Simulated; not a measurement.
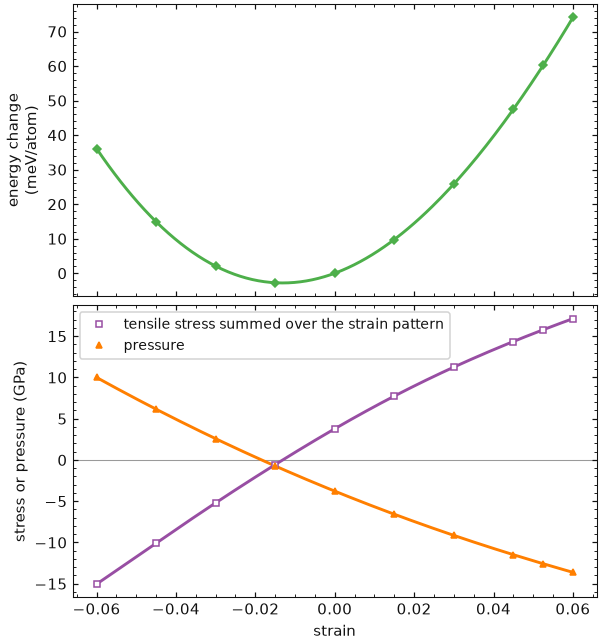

Energy change, tensile stress summed over the strain pattern and pressure against strain for Ta, space group Im-3m (No. 229).

The energy falls towards negative values, so the start isn't a stationary minimum along this path. The energy change is 36.12 meV/atom at strain −0.0600 and 74.07 meV/atom at 0.0600; the lowest computed point is at strain −0.0150 (−2.75 meV/atom). The tensile stress summed over the strain pattern rises from −15.1 GPa at strain −0.0600 to 17.1 GPa at 0.0600, and changes sign near −0.013. The pressure falls from 10.0 GPa at strain −0.0600 to −13.6 GPa at 0.0600, and changes sign near −0.018. The slope of stress against strain at the start, which at zero pressure is the clamped-ion constant C11, is 276 GPa.

Computed with an electronic-structure code: homogeneous strain of a crystal along one Voigt pattern with engineering shear, fractional coordinates fixed, by plane-wave density functional theory with PAW datasets, free energies less that of the undisturbed cell, pressure positive in compression; scalar-relativistic. Level: PBEsol, no spin polarisation.

| setting | value |
| --- | --- |
| wave cutoff | 420 eV |
| k mesh | 20×20×20 |
| occupations | Gaussian |
| smearing width | 0.15 eV |
| k shift | (0, 0, 0) (mesh steps) |
| start | as given |
| strain pattern | (1, 0, 0, 0, 0, 0) (xx yy zz yz xz xy with engineering shear) |

Structure:
```yaml
crystal:
  lattice:
    - [-1.65128, 1.65128, 1.65128]
    - [1.65128, -1.65128, 1.65128]
    - [1.65128, 1.65128, -1.65128]
  atoms:
    - { symbol: Ta, position: [0.00000, 0.00000, 0.00000] }
```

Keep in mind: reference crystal is not relaxed.

Time and hardware: 10 of the runs behind this (PBEsol single point) took 3.4 to 12 s of wall time each (median 11 s), on one thread of Arm Neoverse V2 (where recorded). Some hosts were shared, so the times are rough. The program was a development build.
